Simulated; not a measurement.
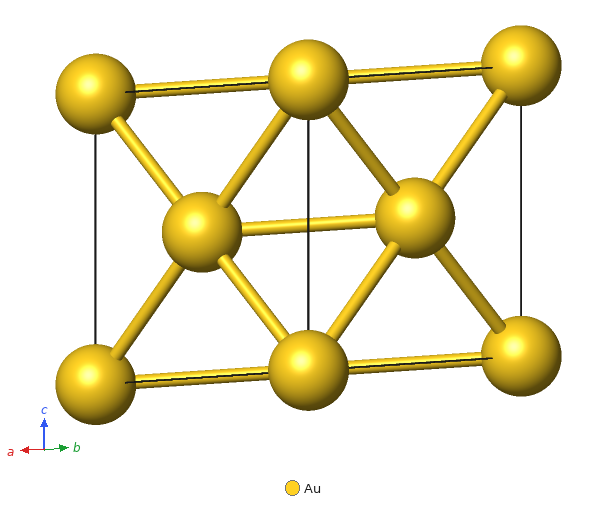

The crystal in a ball-and-stick representation, seen along [110]. The parallelepiped is the drawn cell (a repeat of the simulation cell).

Lattice parameters: a = 4.20 Å, b = 4.12 Å, c = 4.12 Å, α = 87.72°, β = 93.28°, γ = 93.28°.

A stick is drawn for Au–Au up to 3.20 Å (cut-off distances).

The composition is Au.

Q: Does the bonding give isolated units, chains, sheets or a framework?

A: The bonds build a three-dimensional framework.

Q: If the small displacements are ignored, what structure is it?

A: Strictly the space group is C2/m (No. 12, within 0.01 Å). It is a distorted form of a face-centred cubic structure, space group Fm-3m (No. 225) within 0.45 Å: face-centred cubic (Cu type).

The structure was taken from a structure based on an entry of the Crystallography Open Database. It was relaxed with DFT PBE, scalar-relativistic, plane waves, PAW under a constraint or pressure on the cell, so some stress remains.

Cost: the PBE cell relaxation behind this took 50 s of wall time on one thread of Intel Xeon Platinum 8259CL (Skylake/Cascade Lake), with a peak memory of 0.47 GiB. The host was shared, and the program was a development build.
